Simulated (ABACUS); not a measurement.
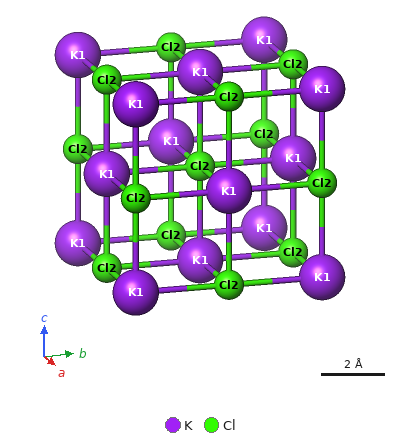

Fig. 1: The structure (ball-and-stick view of the cell 4 times as large as that of the calculation, set on its symmetry axes, seen slightly off an axis; atoms are numbered from 1 in the order of the input). Near neighbours in the crystal (not all of them lie inside the picture): K has 6 Cl at 3.15 Å; Cl has 6 K at 3.15 Å.

# Run report: KCl, band-structure run

KCl (Fm-3m, 2 atoms in the cell), computed with Kohn-Sham DFT of a periodic cell, SCAN, SG15 ONCV 1.2 PBE, no spin polarisation (ABACUS 3.10.1).

The structure derives from an entry of the Crystallography Open Database. It belongs to a series of runs on one base structure; here: bands on the converged density.

### What the program printed
```
ABACUS v3.10.1

               Atomic-orbital Based Ab-initio Computation at UStc

 ------------------------------------------------------------------------------------

 READING GENERAL INFORMATION
                           global_out_dir = OUT.KCl/
                           global_in_card = INPUT
                               pseudo_dir = ./
                              orbital_dir =
                                    DSIZE = 4
                                    GSIZE = 1

 READING UNITCELL INFORMATION
                                    ntype = 2
                  lattice constant (Bohr) = 1.88973
              lattice constant (Angstrom) = 1

 READING ATOM TYPE 1
                               atom label = K
                      L=0, number of zeta = 1
                      L=1, number of zeta = 1
                      L=2, number of zeta = 1
             number of atom for this type = 1

 READING ATOM TYPE 2
                               atom label = Cl
                      L=0, number of zeta = 1
                      L=1, number of zeta = 1
                      L=2, number of zeta = 1
             number of atom for this type = 1

                        TOTAL ATOM NUMBER = 2
DIRECT COORDINATES
    atom                   x                   y                   z     mag                  vx                  vy                  vz
taud_K1            0.0000000000        0.0000000000        0.0000000000  0.0000        0.0000000000        0.0000000000        0.0000000000
taud_Cl1            0.5000000000        0.5000000000        0.5000000000  0.0000        0.0000000000        0.0000000000        0.0000000000

                          Volume (Bohr^3) = 420.434
                             Volume (A^3) = 62.3018

 Lattice vectors: (Cartesian coordinate: in unit of a_0)
                   +0            +3.14647            +3.14647
             +3.14647                  +0            +3.14647
             +3.14647            +3.14647                  +0
 Reciprocal vectors: (Cartesian coordinate: in unit of 2 pi/a_0)
            -0.158908           +0.158908           +0.158908
            +0.158908           -0.158908           +0.158908
            +0.158908           +0.158908           -0.158908
 The esolver type has been set to : ksdft_pw

                PAO radial cut off (Bohr) = 10

 Read in pseudopotential file is K_ONCV_PBE-1.2.upf
                     pseudopotential type = NC
          exchange-correlation functional = PBE
                 nonlocal core correction = 0
                        valence electrons = 9
                                     lmax = 2
                           number of zeta = 0
                     number of projectors = 6
                           L of projector = 0
                           L of projector = 0
                           L of projector = 1
                           L of projector = 1
                           L of projector = 2
                           L of projector = 2
 XC functional updated to : scan
          exchange-correlation functional = SCAN
                PAO radial cut off (Bohr) = 10

 Read in pseudopotential file is Cl_ONCV_PBE-1.2.upf
                     pseudopotential type = NC
          exchange-correlation functional = PBE
                 nonlocal core correction = 0
                        valence electrons = 7
                                     lmax = 1
                           number of zeta = 0
                     number of projectors = 4
                           L of projector = 0
                           L of projector = 0
                           L of projector = 1
                           L of projector = 1
 XC functional updated to : scan
          exchange-correlation functional = SCAN
     initial pseudo atomic orbital number = 0

 SETUP THE ELECTRONS NUMBER
             electron number of element K = 9
       total electron number of element K = 9
            electron number of element Cl = 7
      total electron number of element Cl = 7
            AUTOSET number of electrons:  = 16
                           occupied bands = 8
                                   NBANDS = 18
                                   NLOCAL = 18

%%%%%%%%%%%%%%%%%%%%%%%%%%%%%%%%%%%%%%%%%%%%%%%%%%%%%%%%%%%%%%%%%%%%%%%%%%%%%%%%%%%%%%%%%%%%%%%%%%%%%%%%%%
 Warning: the number of valence electrons in pseudopotential > 1 for K: [Ar] 4s1
 Pseudopotentials with additional electrons can yield (more) accurate outcomes, but may be less efficient.
 If you're confident that your chosen pseudopotential is appropriate, you can safely ignore this warning.
%%%%%%%%%%%%%%%%%%%%%%%%%%%%%%%%%%%%%%%%%%%%%%%%%%%%%%%%%%%%%%%%%%%%%%%%%%%%%%%%%%%%%%%%%%%%%%%%%%%%%%%%%%

 SETUP THE PLANE WAVE BASIS
 energy cutoff for charge/potential (unit:Ry) = 344
            fft grid for charge/potential = [ 50, 50, 50 ]
                        fft grid division = [ 1, 1, 1 ]
        big fft grid for charge/potential = [ 50, 50, 50 ]
                                     nbxx = 125000
                                     nrxx = 125000

 SETUP PLANE WAVES FOR CHARGE/POTENTIAL
                    number of plane waves = 45239
                         number of sticks = 1663

 PARALLEL PW FOR CHARGE/POTENTIAL
     PROC   COLUMNS(POT)             PW
        1           1663          45239
 --------------- sum -------------------
        1           1663          45239
                            number of |g| = 414
                                  max |g| = 31.1103
                                  min |g| = 0

----------- Double Check Mixing Parameters Begin ------------
mixing_type: broyden
mixing_beta: 0.7
mixing_gg0: 1
mixing_gg0_min: 0.1
mixing_ndim: 8
----------- Double Check Mixing Parameters End ------------

 SETUP K-POINTS
                                    nspin = 1
                                   nkstot = 102
K-POINTS DIRECT COORDINATES
 KPOINTS    DIRECT_X    DIRECT_Y    DIRECT_Z  WEIGHT
       1  0.00000000  0.00000000  0.00000000  1.0000
       2  0.05000000  0.00000000  0.05000000  1.0000
       3  0.10000000  0.00000000  0.10000000  1.0000
       4  0.15000000  0.00000000  0.15000000  1.0000
       5  0.20000000  0.00000000  0.20000000  1.0000
       6  0.25000000  0.00000000  0.25000000  1.0000
       7  0.30000000  0.00000000  0.30000000  1.0000
       8  0.35000000  0.00000000  0.35000000  1.0000
       9  0.40000000  0.00000000  0.40000000  1.0000
      10  0.45000000  0.00000000  0.45000000  1.0000
      11  0.50000000  0.00000000  0.50000000  1.0000
      12  0.50000000  0.02500000  0.52500000  1.0000
      13  0.50000000  0.05000000  0.55000000  1.0000
      14  0.50000000  0.07500000  0.57500000  1.0000
      15  0.50000000  0.10000000  0.60000000  1.0000
      16  0.50000000  0.12500000  0.62500000  1.0000
      17  0.50000000  0.15000000  0.65000000  1.0000
      18  0.50000000  0.17500000  0.67500000  1.0000
      19  0.50000000  0.20000000  0.70000000  1.0000
      20  0.50000000  0.22500000  0.72500000  1.0000
      21  0.50000000  0.25000000  0.75000000  1.0000
      22  0.48750000  0.26250000  0.75000000  1.0000
      23  0.47500000  0.27500000  0.75000000  1.0000
      24  0.46250000  0.28750000  0.75000000  1.0000
      25  0.45000000  0.30000000  0.75000000  1.0000
      26  0.43750000  0.31250000  0.75000000  1.0000
      27  0.42500000  0.32500000  0.75000000  1.0000
      28  0.41250000  0.33750000  0.75000000  1.0000
      29  0.40000000  0.35000000  0.75000000  1.0000
      30  0.38750000  0.36250000  0.75000000  1.0000
[... 72 further k points ...]

           k-point number in this process = 26
       minimum distributed K point number = 25

[... K-POINTS CARTESIAN COORDINATES: 26 rows ...]

[... K-POINTS DIRECT COORDINATES: 26 rows ...]

 SETUP PLANE WAVES FOR WAVE FUNCTIONS
     energy cutoff for wavefunc (unit:Ry) = 86
              fft grid for wave functions = [ 50, 50, 50 ]
                    number of plane waves = 6855
                         number of sticks = 475

 PARALLEL PW FOR WAVE FUNCTIONS
     PROC   COLUMNS(POT)             PW
        1            475           6855
 --------------- sum -------------------
        1            475           6855

 SETUP NONLOCAL PSEUDOPOTENTIALS IN PLANE WAVE BASIS
 K non-local projectors:
 projector 1 L=0
 projector 2 L=0
 projector 3 L=1
 projector 4 L=1
 projector 5 L=2
 projector 6 L=2
 Cl non-local projectors:
 projector 1 L=0
 projector 2 L=0
 projector 3 L=1
 projector 4 L=1
      TOTAL NUMBER OF NONLOCAL PROJECTORS = 26

 Init Non-Local PseudoPotential table :
 Init Non-Local-Pseudopotential done.

                                     npwx = 5769

 -------------------------------------------
 NONSELF-CONSISTENT
 -------------------------------------------
                                 init_chg = file
 try to read charge from file
 Read in the charge density: OUT.KCl//KCl-CHARGE-DENSITY.restart
 try to read kinetic energy density from file
 Read in the kinetic energy density: OUT.KCl//KCl-TAU-DENSITY.restart

 PW ALGORITHM --------------- ION=   1  ELEC=   1--------------------------------

 k(1/102) Iter steps (avg)=23 threshold=1e-07
 k(2/102) Iter steps (avg)=24 threshold=1e-07
 k(3/102) Iter steps (avg)=22 threshold=1e-07
 k(4/102) Iter steps (avg)=18 threshold=1e-07
 k(5/102) Iter steps (avg)=16 threshold=1e-07
 k(6/102) Iter steps (avg)=17 threshold=1e-07
 k(7/102) Iter steps (avg)=16 threshold=1e-07
 k(8/102) Iter steps (avg)=18 threshold=1e-07
 k(9/102) Iter steps (avg)=26 threshold=1e-07
 k(10/102) Iter steps (avg)=32 threshold=1e-07
 k(11/102) Iter steps (avg)=27 threshold=1e-07
 k(12/102) Iter steps (avg)=54 threshold=1e-07
 k(13/102) Iter steps (avg)=33 threshold=1e-07
 k(14/102) Iter steps (avg)=50 threshold=1e-07
 k(15/102) Iter steps (avg)=50 threshold=1e-07
 k(16/102) Iter steps (avg)=49 threshold=1e-07
 k(17/102) Iter steps (avg)=44 threshold=1e-07
 k(18/102) Iter steps (avg)=53 threshold=1e-07
 k(19/102) Iter steps (avg)=43 threshold=1e-07
 k(20/102) Iter steps (avg)=33 threshold=1e-07
 k(21/102) Iter steps (avg)=28 threshold=1e-07
 k(22/102) Iter steps (avg)=29 threshold=1e-07
 k(23/102) Iter steps (avg)=30 threshold=1e-07
 k(24/102) Iter steps (avg)=29 threshold=1e-07
 k(25/102) Iter steps (avg)=31 threshold=1e-07
 k(26/102) Iter steps (avg)=24 threshold=1e-07
[... levels at 26 k points of this process ...]

 Density error is 0.00000000000
                          Error Threshold = 1.00000000000e-07
----------------------------------------------------------
     Energy           Rydberg                 eV
----------------------------------------------------------
 E_KohnSham     -87.4104450940       -1189.2801179951
 E_KS(sigma->0) -87.4104450940       -1189.2801179951
 E_Harris       -87.4104450940       -1189.2801179951
 E_band         -10.5863863192       -144.0351751700
 E_one_elec     -31.3898221338       -427.0804402257
 E_Hartree      20.3548096748        276.9413932830
 E_xc           -14.7085525900       -200.1201245561
 E_Ewald        -61.6668800451       -839.0209464963
 E_entropy(-TS) 0.0000000000         0.0000000000
 E_descf        0.0000000000         0.0000000000
 E_exx          0.0000000000         0.0000000000
 E_Fermi        0.2599032583         3.5361652420
----------------------------------------------------------

 charge density convergence is achieved
 final etot is -1189.2801180 eV
 EFERMI = 3.5361652420 eV

 STATE ENERGY(eV) AND OCCUPATIONS    NSPIN == 1
 1/26 kpoint (Cartesian) = 0.0000 0.0000 0.0000 (5769 pws)
       1       -28.0075      0.0196078
       2       -12.4017      0.0196078
       3       -10.5114      0.0196078
       4       -10.5114      0.0196078
       5       -10.5114      0.0196078
       6       0.412594      0.0196078
       7       0.412594      0.0196078
       8       0.412594      0.0196078
       9        6.09041    1.27809e-24
      10        9.52278    1.96498e-54
      11        9.52278    1.96498e-54
      12        9.52278    1.96498e-54
      13        10.6405    3.84707e-64
      14        10.6405    3.84707e-64
      15        13.6657        0.00000
      16        17.7997        0.00000
      17        17.7997        0.00000
      18        17.7997        0.00000

 2/26 kpoint (Cartesian) = 0.0000 0.015891 0.0000 (5701 pws)
       1       -28.0072      0.0196078
       2       -12.4064      0.0196078
       3       -10.5127      0.0196078
       4       -10.5127      0.0196078
       5       -10.5029      0.0196078
       6       0.362605      0.0196078
       7       0.405237      0.0196078
       8       0.405237      0.0196078
       9        6.17449    2.37802e-25
      10        9.42988    1.25979e-53
      11        9.59124    4.99715e-55
      12        9.59124    4.99715e-55
      13        10.6619    2.50694e-64
      14        10.7120    9.19336e-65
      15        13.8187        0.00000
      16        17.5493        0.00000
      17        17.5493        0.00000
      18        17.8197        0.00000

 3/26 kpoint (Cartesian) = 0.0000 0.031782 0.0000 (5701 pws)
       1       -28.0062      0.0196078
       2       -12.4180      0.0196078
       3       -10.5165      0.0196078
       4       -10.5165      0.0196078
       5       -10.4816      0.0196078
       6       0.231534      0.0196078
       7       0.384476      0.0196078
       8       0.384476      0.0196078
       9        6.40823    2.21820e-27
      10        9.18925    1.54991e-51
      11        9.79349    8.74922e-57
      12        9.79349    8.74922e-57
      13        10.7250    7.09310e-65
      14        10.9167    1.53548e-66
      15        14.2353        0.00000
      16        17.0287        0.00000
      17        17.0287        0.00000
      18        17.6515        0.00000

 4/26 kpoint (Cartesian) = 0.0000 0.047672 0.0000 (5701 pws)
       1       -28.0048      0.0196078
       2       -12.4301      0.0196078
       3       -10.5225      0.0196078
       4       -10.5225      0.0196078
       5       -10.4584      0.0196078
       6      0.0633148      0.0196078
       7       0.353820      0.0196078
       8       0.353820      0.0196078
       9        6.74990    2.38946e-30
      10        8.87448    8.40302e-49
      11        10.1205    1.26402e-59
      12        10.1205    1.26402e-59
      13        10.8265    9.32205e-66
      14        11.2201    3.54972e-69
      15        14.8265        0.00000
      16        16.4551        0.00000
      17        16.4551        0.00000
      18        16.5287        0.00000

 5/26 kpoint (Cartesian) = 0.0000 0.063563 0.0000 (5685 pws)
       1       -28.0029      0.0196078
       2       -12.4355      0.0196078
       3       -10.5302      0.0196078
       4       -10.5302      0.0196078
       5       -10.4460      0.0196078
       6     -0.0966311      0.0196078
       7       0.317942      0.0196078
       8       0.317942      0.0196078
       9        7.15836    6.76811e-34
      10        8.54444    6.18161e-46
      11        10.5574    2.02826e-63
      12        10.5574    2.02826e-63
      13        10.9603    6.41373e-67
      14        11.5550    4.37859e-72
      15        15.4610        0.00000
      16        15.4976        0.00000
      17        15.9077        0.00000
      18        15.9077        0.00000

 6/26 kpoint (Cartesian) = 0.0000 0.079454 0.0000 (5646 pws)
       1       -28.0009      0.0196078
       2       -12.4288      0.0196078
       3       -10.5386      0.0196078
       4       -10.5386      0.0196078
       5       -10.4542      0.0196078
       6      -0.216651      0.0196078
       7       0.281515      0.0196078
       8       0.281515      0.0196078
       9        7.60536    8.86875e-38
      10        8.23482    3.02308e-43
      11        11.0823    5.58617e-68
      12        11.0823    5.58617e-68
      13        11.1175    2.76715e-68
      14        11.8161    2.36318e-74
      15        14.4969        0.00000
      16        15.4265        0.00000
      17        15.4265        0.00000
      18        16.1425        0.00000

[... levels at 20 further k points ...]

 --------------------------------------------
 !FINAL_ETOT_IS -1189.280117995087 eV
 --------------------------------------------

 Output bands in file: OUT.KCl/BANDS_1.dat
```

### Standard output
```
ABACUS v3.10.1

               Atomic-orbital Based Ab-initio Computation at UStc

 dft_functional readin is: scan
 dft_functional in pseudopot file is: PBE
 Please make sure this is what you need
 dft_functional readin is: scan
 dft_functional in pseudopot file is: PBE
 Please make sure this is what you need

%%%%%%%%%%%%%%%%%%%%%%%%%%%%%%%%%%%%%%%%%%%%%%%%%%%%%%%%%%%%%%%%%%%%%%%%%%%%%%%%%%%%%%%%%%%%%%%%%%%%%%%%%
 Warning: the number of valence electrons in pseudopotential > 1 for K: [Ar] 4s1
 Pseudopotentials with additional electrons can yield (more) accurate outcomes, but may be less efficient.
 If you're confident that your chosen pseudopotential is appropriate, you can safely ignore this warning.
%%%%%%%%%%%%%%%%%%%%%%%%%%%%%%%%%%%%%%%%%%%%%%%%%%%%%%%%%%%%%%%%%%%%%%%%%%%%%%%%%%%%%%%%%%%%%%%%%%%%%%%%%

 UNIFORM GRID DIM        : 50 * 50 * 50
 UNIFORM GRID DIM(BIG)   : 50 * 50 * 50
 ---------------------------------------------------------
 ---------------------------------------------------------
 SPIN    KPOINTS         PROCESSORS  THREADS
 1       102             4           4
 ---------------------------------------------------------
 Use plane wave basis
 ---------------------------------------------------------
 ELEMENT NATOM       XC
 K       1
 Cl      1
 ---------------------------------------------------------
 Initial plane wave basis and FFT box
 ---------------------------------------------------------
 -------------------------------------------
 NONSELF-CONSISTENT :
 -------------------------------------------
 START CHARGE      : file
 ITER       ETOT/eV          EDIFF/eV         DRHO         DKIN     TIME/s
 DA1     -1.18928012e+03   0.00000000e+00   0.0000e+00   0.0000e+00 157.65
```

This output came from the following input.

### Input
```
INPUT_PARAMETERS
suffix              KCl
calculation         nscf
basis_type          pw
pseudo_dir          ./
symmetry            -1
dft_functional      scan
ecutwfc             86.0
pseudo_rcut         10
nspin               1
nbands              18
ks_solver           dav
smearing_method     fd
smearing_sigma      0.00367493
scf_thr             1e-08
scf_nmax            100
mixing_type         broyden
mixing_beta         0.7
mixing_tau          1
init_chg            file
pw_diag_thr         1e-07
out_band            1
kpar                4
```

### File STRU
```
ATOMIC_SPECIES
K 39.0983 K_ONCV_PBE-1.2.upf
Cl 35.4500 Cl_ONCV_PBE-1.2.upf

LATTICE_CONSTANT
1.8897261246

LATTICE_VECTORS
0.0000000000 3.1464700000 3.1464700000
3.1464700000 0.0000000000 3.1464700000
3.1464700000 3.1464700000 0.0000000000

ATOMIC_POSITIONS
Direct

K
0.0
1
0.0000000000 0.0000000000 0.0000000000 1 1 1

Cl
0.0
1
0.5000000000 0.5000000000 0.5000000000 1 1 1
```

### File KPT
```
K_POINTS
12
Line
0.00000000 0.00000000 0.00000000 10 // G
0.50000000 0.00000000 0.50000000 10 // X
0.50000000 0.25000000 0.75000000 10 // W
0.37500000 0.37500000 0.75000000 10 // K
0.00000000 0.00000000 0.00000000 10 // G
0.50000000 0.50000000 0.50000000 10 // L
0.62500000 0.25000000 0.62500000 10 // U
0.50000000 0.25000000 0.75000000 10 // W
0.50000000 0.50000000 0.50000000 10 // L
0.37500000 0.37500000 0.75000000 1 // K
0.62500000 0.25000000 0.62500000 10 // U
0.50000000 0.00000000 0.50000000 1 // X
```

Command:
```bash
OMP_NUM_THREADS=1 mpirun -np 4 abacus > log
```

### Summary

| quantity | value |
| --- | --- |
| outcome | converged |
| space group (tolerance 0.01 Å) | Fm-3m (225) |
| electrons treated | 16 |
| Fermi energy of the self-consistent step | 3.522 eV |
| gap on the band path | 5.68 eV |
| hardware | 4 threads of Intel Xeon @ 2.50GHz (Skylake/Cascade Lake), 16 GiB of memory available, shared host |
| wall time | 2.6 min (CPU time 11 min) |
| peak memory | 0.6 GiB |
